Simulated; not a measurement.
The equilibrium volume of SnTe, sorted by core time

**What was measured.** The equilibrium volume of SnTe (Fm-3m) is reported as 31.45 Å³/atom at 300 K (a printed reference work). The runs below try to reproduce it.

The structure is cubic, space group Fm-3m (No. 225). The conventional cell has a = 6.302 Å, b = 6.302 Å, c = 6.302 Å, α = 90.00°, β = 90.00°, γ = 90.00°. Around Te (site symmetry m-3m) lie 6 Sn at 3.15 Å. Sn (site symmetry m-3m) has 6 Te at 3.15 Å as nearest neighbours.

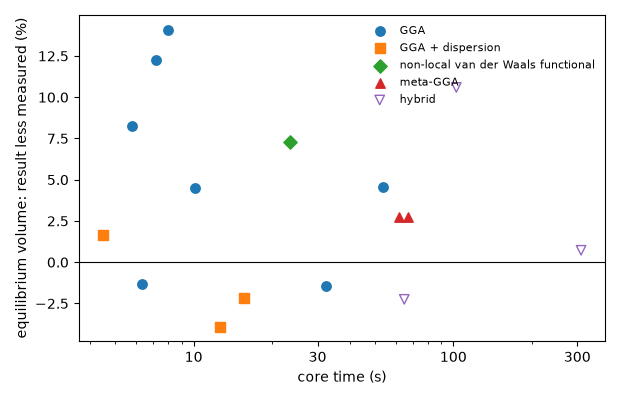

Miss against cost for the timed runs; open symbols mark coarse meshes.

```tsv
rung	level	program and potentials	cutoff (eV)	k mesh	smearing	task	spin	core time	chip	equilibrium volume (Å³/atom)	miss	notes
GGA + dispersion	BLYP+D3(BJ)	unnamed code, built-in PAW	420	7 × 7 × 7	fermi-dirac 0.05	relaxation of cell and atoms	off	4.5 s	Arm Neoverse V2	31.97	+1.7 %	potentials made for PBE, which the program adapts in part
GGA	RPBE	unnamed code, built-in PAW	420	7 × 7 × 7	fermi-dirac 0.05	relaxation of cell and atoms	off	5.8 s	Arm Neoverse V2	34.05	+8.3 %	potentials made for PBE, which the program adapts in part
GGA	PBEsol	unnamed code, built-in PAW	420	7 × 7 × 7	fermi-dirac 0.05	relaxation of cell and atoms	off	6.3 s	Arm Neoverse V1	31.03	-1.3 %	potentials made for PBE, which the program adapts in part
GGA	rPW86-PBE	unnamed code, built-in PAW	420	7 × 7 × 7	fermi-dirac 0.05	relaxation of cell and atoms	off	7.2 s	Arm Neoverse V2	35.31	+12.3 %	potentials made for PBE, which the program adapts in part
GGA	BLYP	unnamed code, built-in PAW	420	7 × 7 × 7	fermi-dirac 0.05	relaxation of cell and atoms	off	8 s	Intel Xeon Platinum 8488C Sapphire Rapids	35.88	+14.1 %	potentials made for PBE, which the program adapts in part
GGA	PBE	unnamed code, built-in PAW large core	420	7 × 7 × 7	fermi-dirac 0.05	equation of state	off	10 s	Arm Neoverse V2	32.87	+4.5 %	-
GGA + dispersion	PBEsol+D4	unnamed code, built-in PAW	420	7 × 7 × 7	fermi-dirac 0.05	equation of state	off	13 s	Arm Neoverse V2	30.22	-3.9 %	potentials made for PBE, which the program adapts in part
GGA + dispersion	revPBE+D3(BJ)	unnamed code, built-in PAW	420	7 × 7 × 7	fermi-dirac 0.05	equation of state	off	16 s	Intel Xeon Platinum 8488C Sapphire Rapids	30.76	-2.2 %	potentials made for PBE, which the program adapts in part
non-local van der Waals functional	rPW86-PBE+rVV10	unnamed code, built-in PAW	420	7 × 7 × 7	fermi-dirac 0.05	relaxation of cell and atoms	off	23 s	Arm Neoverse N1	33.75	+7.3 %	potentials made for PBE, which the program adapts in part
GGA	PBEsol	unnamed code, PseudoDojo PBEsol	1120	7 × 7 × 7	fermi-dirac 0.05	equation of state	off	32 s	Arm Neoverse V2	30.99	-1.5 %	-
GGA	PBE	unnamed code, built-in PAW	420	7 × 7 × 7	fermi-dirac 0.05	equation of state	SOC, no magnetisation	54 s	Intel Xeon Platinum 8488C Sapphire Rapids	32.88	+4.5 %	-
meta-GGA	r2SCAN	unnamed code, built-in PAW	500	7 × 7 × 7	fermi-dirac 0.05	equation of state	off	62 s	Arm Neoverse N1	32.30	+2.7 %	potentials made for PBE, which the program adapts in part
hybrid	HSEsol	unnamed code, built-in PAW	420	4 × 4 × 4	fermi-dirac 0.05	relaxation of cell and atoms	off	65 s	Arm Neoverse V1	30.74	-2.3 %	coarse mesh; potentials made for PBE, which the program adapts in part
meta-GGA	r2SCAN	unnamed code, all-electron LAPW, scalar-relativistic	-	7 × 7 × 7	fermi-dirac 0.05	equation of state	off	67 s	Arm Neoverse V1	32.31	+2.7 %	-
hybrid	B3LYP	unnamed code, built-in PAW	420	4 × 4 × 4	fermi-dirac 0.05	relaxation of cell and atoms	off	1.7 min	Arm Neoverse V1	34.78	+10.6 %	coarse mesh; potentials made for PBE, which the program adapts in part
hybrid	LC-wPBE	unnamed code, built-in PAW	420	4 × 4 × 4	fermi-dirac 0.05	equation of state	off	5.2 min	Arm Neoverse V2	31.68	+0.7 %	coarse mesh; potentials made for PBE, which the program adapts in part
```

Times are single runs on shared hosts and different chips, so they are rough; meshes, cutoffs and the tasks' sizes weigh on the time. Smearing widths are in eV. Meshes differ between rows, which moves values too. Meshes are those of the run's cell of 2 atoms unless a note names another. Relaxations stop with up to 0.15 GPa left, so their last digit isn't settled. Misses use the values as printed. Runs on faulty files, with rough fits or with known faults for this quantity aren't shown.

By rung: GGA + dispersion 30.22 to 31.97; GGA 30.99 to 35.88; non-local van der Waals functional 33.75; meta-GGA 32.30 to 32.31; hybrid on coarse meshes 30.74 to 34.78 (Å³/atom). Measured: 31.45 Å³/atom at 300 K (a printed reference work). Closest, coarse meshes and atomic bases left aside, is PBEsol with the program, built-in PAW (-1.3 %), and PBE misses by +4.5 % on plain settings. The runs are for a static lattice, while measurements hold temperature and zero-point motion.
